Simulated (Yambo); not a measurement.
# KNbO3 (Pm-3m) in Yambo: notebook

One crystal, KNbO3, is run at these levels: PBE; tasks: optical spectrum.

Program: Yambo 5.3.0. These are calculated values, not measurements. Logs are shortened: lines on timing, memory, paths and dates and some standing lists are left out, and cuts for length are marked.

## 1. Starting point

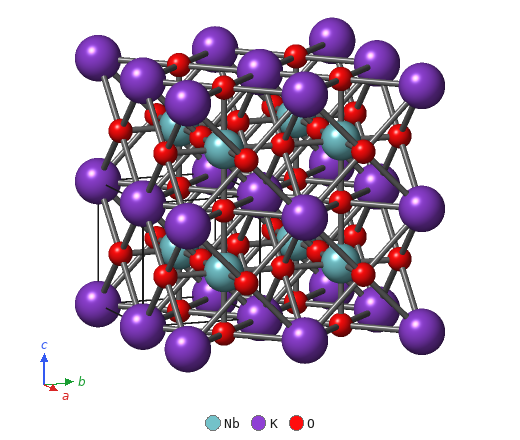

The structure, seen slightly off an axis (niobium teal, potassium purple, oxygen red).

Measurements of this composition are mostly on another form, of space group No. 38.

## 2. Optical spectrum, PBE

Input file optics0.in:

```
optics
chi
Chimod= "IP"
% BndsRnXd
 1 | 40 |
%
% LongDrXd
 0 | 1 | 0 |
%
% QpntsRXd
 1 | 1 |
%
% EnRngeXd
 0 | 15 | eV
%
% DmRngeXd
 0.05 | 0.05 | eV
%
ETStpsXd= 150
```

Input file scf.in:

```
&CONTROL
  calculation = 'scf'
  prefix = 'pwscf'
  outdir = './tmp'
  pseudo_dir = './pseudo'
/
&SYSTEM
  ibrav = 0
  nat = 5
  ntyp = 3
  ecutwfc = 84
  nbnd = 28
  occupations = 'smearing'
  smearing = 'fd'
  degauss = 0.00367493
  force_symmorphic = .true.
/
&ELECTRONS
  conv_thr = 1d-09
  electron_maxstep = 120
  mixing_beta = 0.5
/
ATOMIC_SPECIES
Nb    92.9064 Nb.upf
K     39.0983 K.upf
O     15.9990 O.upf
CELL_PARAMETERS angstrom
   4.0291827800    0.0000000000    0.0000000000
   0.0000000000    4.0291827800    0.0000000000
   0.0000000000    0.0000000000    4.0291827800
ATOMIC_POSITIONS angstrom
Nb     2.0145913900    2.0145913900    2.0145913900
K      0.0000000000    0.0000000000    0.0000000000
O      2.0145913900    2.0145913900    0.0000000000
O      2.0145913900    0.0000000000    2.0145913900
O      0.0000000000    2.0145913900    2.0145913900
K_POINTS automatic
10 10 10 0 0 0
```

Input file nscf.in:

```
&CONTROL
  calculation = 'nscf'
  prefix = 'pwscf'
  outdir = './tmp'
  pseudo_dir = './pseudo'
/
&SYSTEM
  ibrav = 0
  nat = 5
  ntyp = 3
  ecutwfc = 84
  nbnd = 40
  occupations = 'fixed'
  force_symmorphic = .true.
/
&ELECTRONS
  conv_thr = 1d-08
  diago_full_acc = .true.
  diago_thr_init = 1d-06
/
ATOMIC_SPECIES
Nb    92.9064 Nb.upf
K     39.0983 K.upf
O     15.9990 O.upf
CELL_PARAMETERS angstrom
   4.0291827800    0.0000000000    0.0000000000
   0.0000000000    4.0291827800    0.0000000000
   0.0000000000    0.0000000000    4.0291827800
ATOMIC_POSITIONS angstrom
Nb     2.0145913900    2.0145913900    2.0145913900
K      0.0000000000    0.0000000000    0.0000000000
O      2.0145913900    2.0145913900    0.0000000000
O      2.0145913900    0.0000000000    2.0145913900
O      0.0000000000    2.0145913900    2.0145913900
K_POINTS automatic
10 10 10 0 0 0
```

Potentials or basis: PseudoDojo 0.4.1 SR PBE standard.

Launch:

```sh
OMP_NUM_THREADS=1 pw.x -in scf.in > scf.out
OMP_NUM_THREADS=1 pw.x -in nscf.in > nscf.out
cd tmp/pwscf.save; p2y; mv SAVE ../..; cd ../..
OMP_NUM_THREADS=1 yambo
OMP_NUM_THREADS=1 yambo -F optics0.in -J optics0 -C optics0_out
```

Yambo's report:

```text
[... sections 02.01 to 02.04 as in the set-up run ...]

  [02.05] Energies & Occupations
  ==============================

  [X] === General ===
  [X] Electronic Temperature                        :  0.000000  0.000000 [eV K]
  [X] Bosonic    Temperature                        :  0.000000  0.000000 [eV K]
  [X] Finite Temperature mode                       : no
  [X] El. density                                   :  0.61152E+24 [cm-3]
  [X] Fermi Level                                   :  8.221128 [eV]

  [X] === Gaps and Widths ===
  [X] Conduction Band Min                           :  1.525650 [eV]
  [X] Valence Band Max                              :  0.000000 [eV]
  [X] Filled Bands                                  :  20
  [X] Empty Bands                                   :   21   40
  [X] Direct Gap                                    :  2.181669 [eV]
  [X] Direct Gap localized at k                     :  1
  [X] Indirect Gap                                  :  1.525650 [eV]
  [X] Indirect Gap between kpts                     :   56    1
  [X] Last valence band width                       :  1.025122 [eV]
  [X] 1st conduction band width                     :  3.673271 [eV]

 [03] Transferred momenta grid and indexing
 ==========================================

 IBZ Q-points                                      :   56
 BZ  Q-points                                      :  1000

 K/Q-points units:
 rlu = crystal or reduced units; cc = cartesian coordinates; iku = interal k-units

 Q [ 1]         [rlu]:  0.000000  0.000000  0.000000
 Q [ 2]         [rlu]:  0.000000  0.000000  0.100000
 Q [ 3]         [rlu]:  0.000000  0.000000  0.200000
 Q [ 4]         [rlu]:  0.000000  0.000000  0.300000
 Q [ 5]         [rlu]:  0.000000  0.000000  0.400000
 Q [ 6]         [rlu]:  0.000000  0.000000 -0.500000
 Q [ 7]         [rlu]:  0.000000  0.100000  0.100000
 Q [ 8]         [rlu]:  0.000000  0.100000  0.200000
 Q [ 9]         [rlu]:  0.000000  0.100000  0.300000
 Q [10]         [rlu]:  0.000000  0.100000  0.400000
 Q [11]         [rlu]:  0.000000  0.100000 -0.500000
 Q [12]         [rlu]:  0.000000  0.200000  0.200000
 Q [13]         [rlu]:  0.000000  0.200000  0.300000
 Q [14]         [rlu]:  0.000000  0.200000  0.400000
 Q [15]         [rlu]:  0.000000  0.200000 -0.500000
[... 33 lines left out ...]
 Q [49]         [rlu]:  0.300000  0.300000 -0.500000
 Q [50]         [rlu]:  0.300000  0.400000  0.400000

 Remaining 6 points informations can be written running with -fatlog

 [04] Dipoles
 ============

  [04.01] Setup: observables and procedures
  =========================================

  [WARNING] [x,Vnl] slows the Dipoles computation. To neglect it rename the ns.kb_pp file
  [WF-Oscillators/G space/Transverse up loader] Normalization (few states)  min/max  :  0.23852E-17   1.0000

  [WR./optics0//ndb.dipoles]------------------------------------------------------
   Brillouin Zone Q/K grids (IBZ/BZ)                :    56  1000    56  1000
   RL vectors                                       :   7123 [WF]
   Fragmentation                                    : yes
   Electronic Temperature                           :  0.000000 [K]
   Bosonic    Temperature                           :  0.000000 [K]
   DIP band range                                   :    1   40
   DIP band range limits                            :  20  21
   DIP e/h energy range                             : -1.000000 -1.000000 [eV]
   RL vectors in the sum                            :   7123
   [r,Vnl] included                                 : yes
   Bands ordered                                    : yes
   Direct v evaluation                              : no
   Approach used                                    : G-space v
   Dipoles computed                                 : R V P [G-space]
   Wavefunctions                                    : Perdew, Burke & Ernzerhof(X)+Perdew, Burke & Ernzerhof(C)

  [WARNING] [r,Vnl^pseudo] included in position and velocity dipoles.

  [WARNING] In case H contains other non local terms, these are neglected

 [05] Optics
 ===========

 [X-CG] R(p) Tot o/o(of R):    17248   400000      100
```

Wall time 3.6 min (1 thread of Arm Neoverse V2, shared host); peak memory 0.3 GiB.

Results:

* Band gap on the k mesh: 1.53 eV, indirect (least direct gap 2.18 eV)
* Absorption peak: 3.83 eV
* Electronic dielectric constant along the field: 6.43

Dielectric function (along the field direction of the input):
```
energy (eV)  real part  imaginary part
       0.30       6.46            0.06
       1.01       6.78            0.07
       1.81       8.00            0.18
       2.62       9.90            1.95
       3.32       4.96            2.01
       4.13       1.86            5.17
       4.93       1.32            7.94
       5.64       0.27            1.17
       6.44       3.06            3.79
       7.25       2.48            4.84
       7.95       1.92            4.64
       8.76       1.39            3.80
       9.56       1.69            2.48
      10.27       0.98            3.04
      11.07       0.09            1.99
      11.88       0.86            1.59
      12.58       0.97            1.78
      13.39       0.34            2.22
      14.19       0.52            0.96
      15.00       0.96            1.29
```

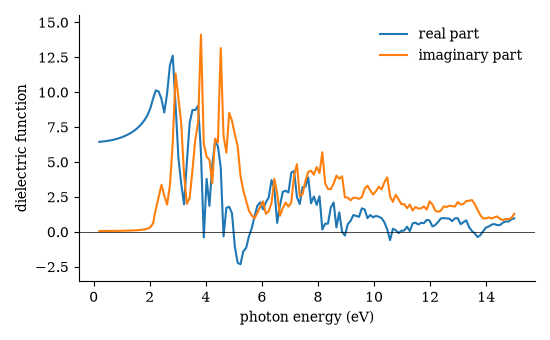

The dielectric function.

Caveat: independent-particle spectra lack excitons.

## 3. Optical spectrum, PBE

Input file optics1.in:

```
optics
chi
Chimod= "HARTREE"
% BndsRnXd
 1 | 40 |
%
NGsBlkXd= 4 Ry
% LongDrXd
 0 | 1 | 0 |
%
% QpntsRXd
 1 | 1 |
%
% EnRngeXd
 0 | 10 | eV
%
% DmRngeXd
 0.2 | 0.2 | eV
%
ETStpsXd= 300
```

scf.in is that of step 2.

nscf.in is that of step 2.

Potentials or basis: PseudoDojo 0.4.1 SR PBE standard.

Launch:

```sh
OMP_NUM_THREADS=1 pw.x -in scf.in > scf.out
OMP_NUM_THREADS=1 pw.x -in nscf.in > nscf.out
cd tmp/pwscf.save; p2y; mv SAVE ../..; cd ../..
OMP_NUM_THREADS=1 yambo
OMP_NUM_THREADS=1 yambo -F optics1.in -J optics1 -C optics1_out
```

Yambo's report:

```text
[... sections 02.01 to 02.04 as in the set-up run ...]

  [02.05] Energies & Occupations
  ==============================

  [X] === General ===
  [X] Electronic Temperature                        :  0.000000  0.000000 [eV K]
  [X] Bosonic    Temperature                        :  0.000000  0.000000 [eV K]
  [X] Finite Temperature mode                       : no
  [X] El. density                                   :  0.61152E+24 [cm-3]
  [X] Fermi Level                                   :  8.221128 [eV]

  [X] === Gaps and Widths ===
  [X] Conduction Band Min                           :  1.525650 [eV]
  [X] Valence Band Max                              :  0.000000 [eV]
  [X] Filled Bands                                  :  20
  [X] Empty Bands                                   :   21   40
  [X] Direct Gap                                    :  2.181669 [eV]
  [X] Direct Gap localized at k                     :  1
  [X] Indirect Gap                                  :  1.525650 [eV]
  [X] Indirect Gap between kpts                     :   56    1
  [X] Last valence band width                       :  1.025122 [eV]
[... 63 lines left out ...]

 [04] Dipoles
 ============

  [04.01] Setup: observables and procedures
  =========================================

  [WARNING] [x,Vnl] slows the Dipoles computation. To neglect it rename the ns.kb_pp file
  [WF-Oscillators/G space/Transverse up loader] Normalization (few states)  min/max  :  0.23852E-17   1.0000

  [WR./optics1//ndb.dipoles]------------------------------------------------------
   Brillouin Zone Q/K grids (IBZ/BZ)                :    56  1000    56  1000
   RL vectors                                       :   7123 [WF]
   Fragmentation                                    : yes
   Electronic Temperature                           :  0.000000 [K]
   Bosonic    Temperature                           :  0.000000 [K]
   DIP band range                                   :    1   40
   DIP band range limits                            :  20  21
   DIP e/h energy range                             : -1.000000 -1.000000 [eV]
   RL vectors in the sum                            :   7123
   [r,Vnl] included                                 : yes
   Bands ordered                                    : yes
   Direct v evaluation                              : no
   Approach used                                    : G-space v
   Dipoles computed                                 : R V P [G-space]
   Wavefunctions                                    : Perdew, Burke & Ernzerhof(X)+Perdew, Burke & Ernzerhof(C)

  [WARNING] [r,Vnl^pseudo] included in position and velocity dipoles.

  [WARNING] In case H contains other non local terms, these are neglected

 [05] Optics
 ===========

 [X-CG] R(p) Tot o/o(of R):    17248   400000      100
```

It took 4.3 min on 1 thread of Arm Neoverse V2, shared host; peak memory 0.82 GiB.

Results:

| Item | Value |
| --- | --- |
| Band gap on the k mesh | 1.53 eV, indirect (least direct gap 2.18 eV) |
| Absorption peak | 4.58 eV |
| Electronic dielectric constant along the field | 6.18 |
| Electronic dielectric constant along the field, independent particles | 6.42 |

Dielectric function (along the field direction of the input):
```csv
energy (eV),real part,imaginary part
0.27,6.20,0.22
0.60,6.28,0.23
0.94,6.44,0.26
1.27,6.70,0.32
1.61,7.13,0.45
1.94,7.83,0.79
2.27,8.55,1.97
2.61,8.73,3.05
2.94,7.68,6.07
3.28,5.37,4.35
3.61,6.89,5.30
3.95,4.17,6.43
4.28,4.61,5.45
4.62,3.20,7.12
4.95,1.45,6.84
5.28,-0.45,4.83
5.62,0.25,2.69
5.95,1.44,2.33
6.29,2.11,2.42
6.62,1.97,2.44
6.96,2.73,2.59
7.29,2.49,3.43
7.63,2.49,3.80
7.96,1.74,4.16
8.29,0.85,3.76
8.63,0.79,3.66
8.96,0.18,3.02
9.30,0.61,2.53
9.63,0.83,2.63
10.00,0.73,2.70
```

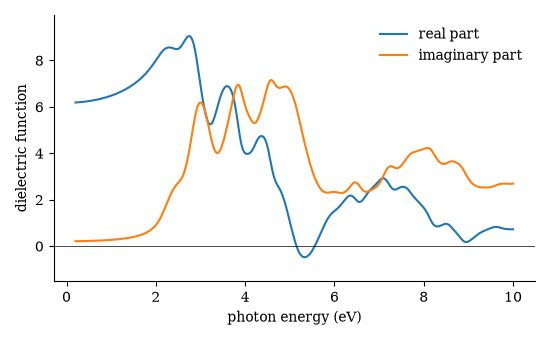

The dielectric function.

Caveat: these spectra lack excitons. As with any semilocal functional, this PBE gap is likely too small.

## 4. Optical spectrum, PBE

Input file optics2.in:

```
optics
chi
tddft
Chimod= "ALDA"
% BndsRnXd
 1 | 40 |
%
NGsBlkXd= 2 Ry
% LongDrXd
 0 | 1 | 0 |
%
% QpntsRXd
 1 | 1 |
%
% EnRngeXd
 0 | 15 | eV
%
% DmRngeXd
 0.05 | 0.05 | eV
%
ETStpsXd= 300
FxcGRLc= 2 Ry
VXCRLvcs= 2 Ry
```

scf.in is that of step 3.

nscf.in is that of step 3.

Potentials or basis: PseudoDojo 0.4.1 SR PBE standard.

Launch:

```sh
OMP_NUM_THREADS=1 pw.x -in scf.in > scf.out
OMP_NUM_THREADS=1 pw.x -in nscf.in > nscf.out
cd tmp/pwscf.save; p2y; mv SAVE ../..; cd ../..
OMP_NUM_THREADS=1 yambo
OMP_NUM_THREADS=1 yambo -F optics2.in -J optics2 -C optics2_out
```

Yambo's report:

```text
[... sections 02.01 to 02.04 as in the set-up run ...]

  [02.05] Energies & Occupations
  ==============================

  [X] === General ===
  [X] Electronic Temperature                        :  0.000000  0.000000 [eV K]
  [X] Bosonic    Temperature                        :  0.000000  0.000000 [eV K]
  [X] Finite Temperature mode                       : no
  [X] El. density                                   :  0.61152E+24 [cm-3]
  [X] Fermi Level                                   :  8.221128 [eV]

  [X] === Gaps and Widths ===
  [X] Conduction Band Min                           :  1.525650 [eV]
  [X] Valence Band Max                              :  0.000000 [eV]
  [X] Filled Bands                                  :  20
  [X] Empty Bands                                   :   21   40
  [X] Direct Gap                                    :  2.181669 [eV]
  [X] Direct Gap localized at k                     :  1
  [X] Indirect Gap                                  :  1.525650 [eV]
  [X] Indirect Gap between kpts                     :   56    1
  [X] Last valence band width                       :  1.025122 [eV]
  [X] 1st conduction band width                     :  3.673271 [eV]

 [03] Transferred momenta grid and indexing
 ==========================================

 IBZ Q-points                                      :   56
 BZ  Q-points                                      :  1000

 K/Q-points units:
 rlu = crystal or reduced units; cc = cartesian coordinates; iku = interal k-units

 Q [ 1]         [rlu]:  0.000000  0.000000  0.000000
 Q [ 2]         [rlu]:  0.000000  0.000000  0.100000
 Q [ 3]         [rlu]:  0.000000  0.000000  0.200000
 Q [ 4]         [rlu]:  0.000000  0.000000  0.300000
 Q [ 5]         [rlu]:  0.000000  0.000000  0.400000
 Q [ 6]         [rlu]:  0.000000  0.000000 -0.500000
 Q [ 7]         [rlu]:  0.000000  0.100000  0.100000
 Q [ 8]         [rlu]:  0.000000  0.100000  0.200000
 Q [ 9]         [rlu]:  0.000000  0.100000  0.300000
 Q [10]         [rlu]:  0.000000  0.100000  0.400000
 Q [11]         [rlu]:  0.000000  0.100000 -0.500000
 Q [12]         [rlu]:  0.000000  0.200000  0.200000
 Q [13]         [rlu]:  0.000000  0.200000  0.300000
 Q [14]         [rlu]:  0.000000  0.200000  0.400000
 Q [15]         [rlu]:  0.000000  0.200000 -0.500000
[... 33 lines left out ...]
 Q [49]         [rlu]:  0.300000  0.300000 -0.500000
 Q [50]         [rlu]:  0.300000  0.400000  0.400000

 Remaining 6 points informations can be written running with -fatlog

 [04] Dipoles
 ============

  [04.01] Setup: observables and procedures
  =========================================

  [WARNING] [x,Vnl] slows the Dipoles computation. To neglect it rename the ns.kb_pp file
  [WF-Oscillators/G space/Transverse up loader] Normalization (few states)  min/max  :  0.23852E-17   1.0000

  [WR./optics2//ndb.dipoles]------------------------------------------------------
   Brillouin Zone Q/K grids (IBZ/BZ)                :    56  1000    56  1000
   RL vectors                                       :   7123 [WF]
   Fragmentation                                    : yes
   Electronic Temperature                           :  0.000000 [K]
   Bosonic    Temperature                           :  0.000000 [K]
   DIP band range                                   :    1   40
   DIP band range limits                            :  20  21
   DIP e/h energy range                             : -1.000000 -1.000000 [eV]
   RL vectors in the sum                            :   7123
   [r,Vnl] included                                 : yes
   Bands ordered                                    : yes
   Direct v evaluation                              : no
   Approach used                                    : G-space v
   Dipoles computed                                 : R V P [G-space]
   Wavefunctions                                    : Perdew, Burke & Ernzerhof(X)+Perdew, Burke & Ernzerhof(C)

  [WARNING] [r,Vnl^pseudo] included in position and velocity dipoles.

  [WARNING] In case H contains other non local terms, these are neglected

 [05] Optics
 ===========

 [xc] Functional : Perdew, Burke & Ernzerhof(X)+Perdew, Burke & Ernzerhof(C)
 [xc] LIBXC used to calculate xc functional
  PP Number of Atomic Species                      :  3
  NLCC RL compoments                               :   45961
 [X-CG] R(p) Tot o/o(of R):    17248   400000      100
```

It took 3.8 min on 1 thread of Arm Neoverse V2, shared host; peak memory 0.77 GiB.

What came out:

```yaml
Band_gap_on_the_k_mesh: 1.53 eV, indirect (least direct gap 2.18 eV)
Absorption_peak: 3.86 eV
Electronic_dielectric_constant_along_the_field: 6.36
Electronic_dielectric_constant_along_the_field_independent_particles: 6.43
```

Dielectric function (along the field direction of the input):
```csv
energy (eV),real part,imaginary part
0.25,6.38,0.06
0.60,6.47,0.06
1.00,6.69,0.07
1.35,7.02,0.09
1.76,7.71,0.15
2.11,9.23,0.53
2.51,8.28,2.56
2.86,12.68,7.25
3.26,3.21,2.76
3.61,8.94,5.87
4.01,3.75,4.89
4.36,5.52,6.74
4.77,3.14,6.22
5.17,-2.19,6.52
5.52,-0.90,2.04
5.92,1.78,1.90
6.27,2.56,1.51
6.67,2.18,1.26
7.02,3.86,1.86
7.42,2.90,2.73
7.78,1.91,4.22
8.18,-0.45,4.99
8.53,1.51,3.37
8.93,-0.89,3.07
9.28,0.87,2.56
9.68,1.22,3.00
10.08,1.04,2.81
10.43,0.45,3.69
10.84,-0.18,2.38
11.19,0.26,1.62
11.59,0.37,1.55
11.94,0.86,1.71
12.34,0.71,1.33
12.69,0.87,1.70
13.09,0.64,1.76
13.44,0.47,2.25
13.85,-0.14,1.16
14.20,0.48,0.97
14.60,0.61,0.88
15.00,0.95,1.31
```

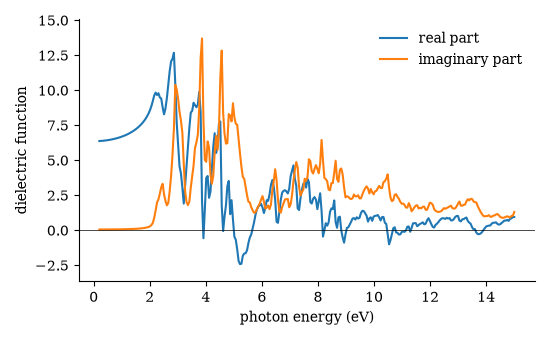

The dielectric function.

Caveat: the LDA kernel is used on GGA states, which is inconsistent by a few percent; these spectra lack excitons. A k mesh can miss the band edges.

(Part 1 of 2 ends here.)
